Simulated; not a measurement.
TiN

```
Ti N
1.0
     2.94966    1.70299   -2.40839
     0.00000    3.40598    2.40839
     2.94966   -1.70299    2.40839
Ti N
4 4
Direct
  0.00000 0.00000 0.00000
  0.00000 0.50000 0.50000
  0.50000 0.00000 0.50000
  0.50000 0.50000 0.00000
  0.00000 0.00000 0.50000
  0.00000 0.50000 0.00000
  0.50000 0.00000 0.00000
  0.50000 0.50000 0.50000
```

Space group Fm-3m; computed without spin polarisation.

Theory: DFT LDA, scalar-relativistic, plane waves, PAW.

What will maps of the valence pseudo-density and electron localisation function show?

Ti–N (2.09 Å): the density is about 0.55 e/Å³ at the midpoint; the ELF peaks at about 0.80 in the valence shell of N, 0.7 Å from its nucleus, and is about 0.20 at the midpoint: no shared electron pair shows on this line.

Does the calculation make it a metal, or give it a gap?

It has no gap at the Fermi level in this calculation; for some compounds with open d or f shells that is a failure of the functional, or of the magnetic order tried, and not a property.

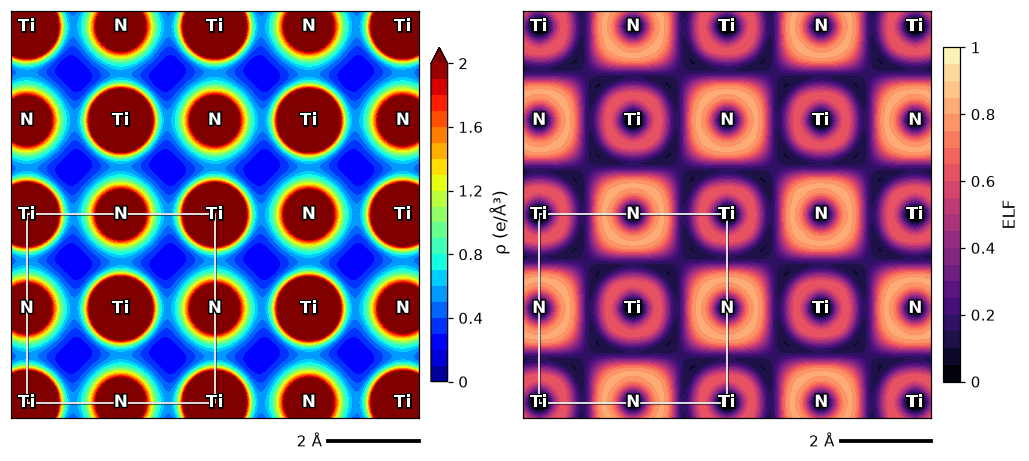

Computed valence pseudo-density and electron localisation function on the (001) plane of the conventional cell, in this order. 

Core electrons are frozen (PAW), and the valence fields are smoothed inside the atomic spheres.

Time and hardware: the LDA single point behind this (2 atoms in its input) needed 10 s of wall time on one thread of Arm Neoverse V1, with a peak memory of 0.4 GiB. Command: `dft run input.yaml --threads 1 --pin off --max-ram 2560MiB --backend cpu --events-out ev --progress --plain --runs-dir out`. The host was shared, so the time is rough. The program was a development build.
